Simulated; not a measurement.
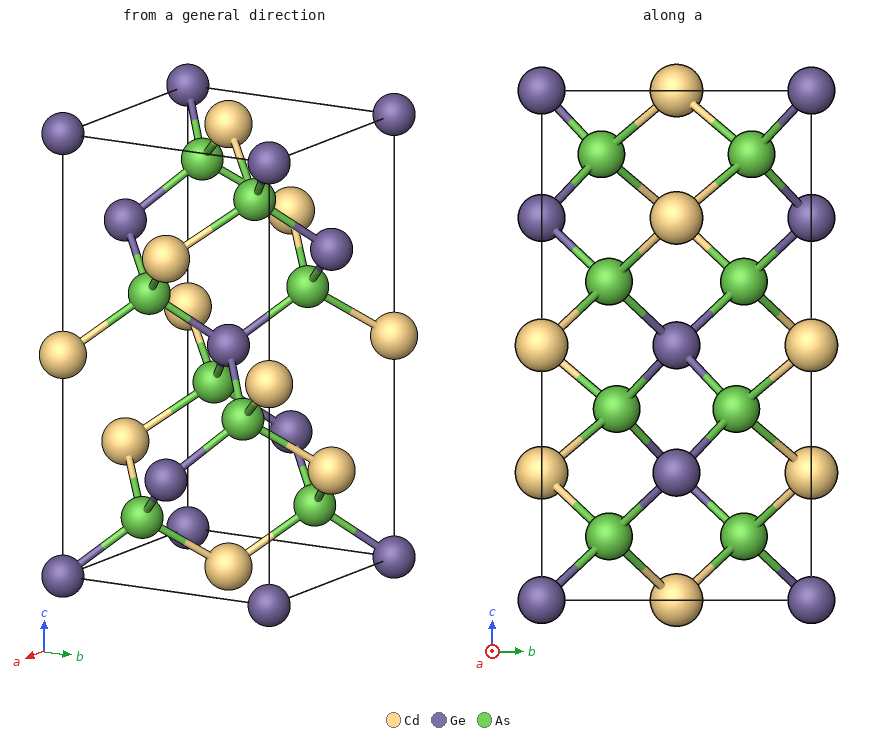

View from a general direction and along the a axis, drawn as a ball-and-stick model. One conventional unit cell is framed, with atoms on its boundary repeated.

Contacts drawn as bonds: As–Cd up to 3.32 Å, As–Ge up to 3.07 Å (cut-off distances).

What composition does the cell have?

Answer. CdGeAs₂. The cell holds 4 Cd, 4 Ge, 8 As, counting shared atoms by their share.

Lattice type?

Answer. Body-centred tetragonal.

What space-group symmetry does the structure have?

Answer. I-42d (No. 122), with Cd on 4b, Ge on 4a and As on 8d.

To which atoms is each Ge bonded?

Answer. Four As in a tetrahedral arrangement.

Describe the bonded network.

Answer. The bonds build a three-dimensional framework.

The structure was taken from a structure listed in the Materials Project. Earlier steps of the study may have refined or changed the cell and positions. It was run through an electronic-structure code as a DFT input.

Timing: a run of the r2SCAN+rVV10 single point behind this (8 atoms in its input) needed 1.7 min of wall time on 4 threads of Intel Xeon at 2.5 GHz (Skylake/Cascade Lake), with a peak memory of 1.9 GiB. The host was shared with other jobs. The program was a development build.
